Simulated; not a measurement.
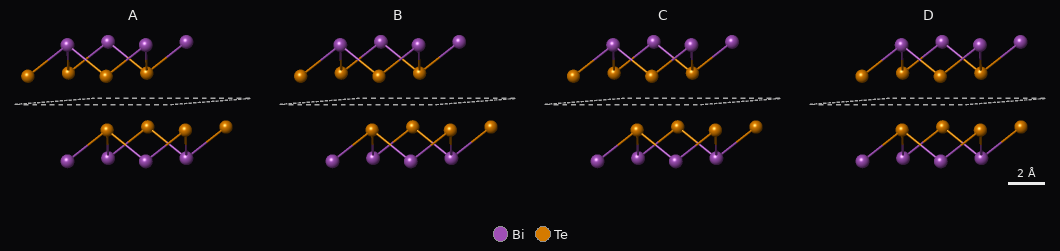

A scan of crystalline Bi2Te3 (R-3m) along one coordinate. Style: ball-and-stick. Shown: the layers on both sides of the dashed plane, from the side, nearly along that plane.

The calculation used DFT PBE, scalar-relativistic, plane waves, PAW. Settings: plane-wave cutoff 420 eV; k-point mesh 9 × 9 × 1; occupations gaussian; smearing width 0.05 eV; no spin polarisation. Energies (free energies at the smearing named) are counted from the relaxed crystal.

Question: What is being scanned?

Answer: The crystal above a cut along the (0 0 1) plane of the conventional cell (between a plane of Te below and one of Te above, 3.18 Å apart) is slid rigidly by fractions of an in-plane lattice vector 4.45 Å long (a generalised stacking fault). In the frames the slip is 0.00 (A), 0.10 (B), 0.20 (C), 0.50 (D). One cut stands in each cell, which starts 32.2 Å high; nothing is relaxed, and the dashed outline marks the cut. Their energies are 0.0 mJ/m², 8.3 mJ/m², 32.5 mJ/m², 114.5 mJ/m².

Limits of the set-up: without a dispersion correction the spacing of layers or molecules that only dispersion holds together is unreliable.

Cost: 6 of the runs behind this (PBE single point; inputs of 15 atoms) took 17 to 54 s of wall time each (median 39 s), on 2 threads of AMD EPYC 9R45 (Zen 5). Launch command: `dft run input.yaml --threads 2 --pin off --max-ram 5120MiB --backend cpu --events-out ev --progress --plain --runs-dir out`. The hosts were shared, and the program was a development build.
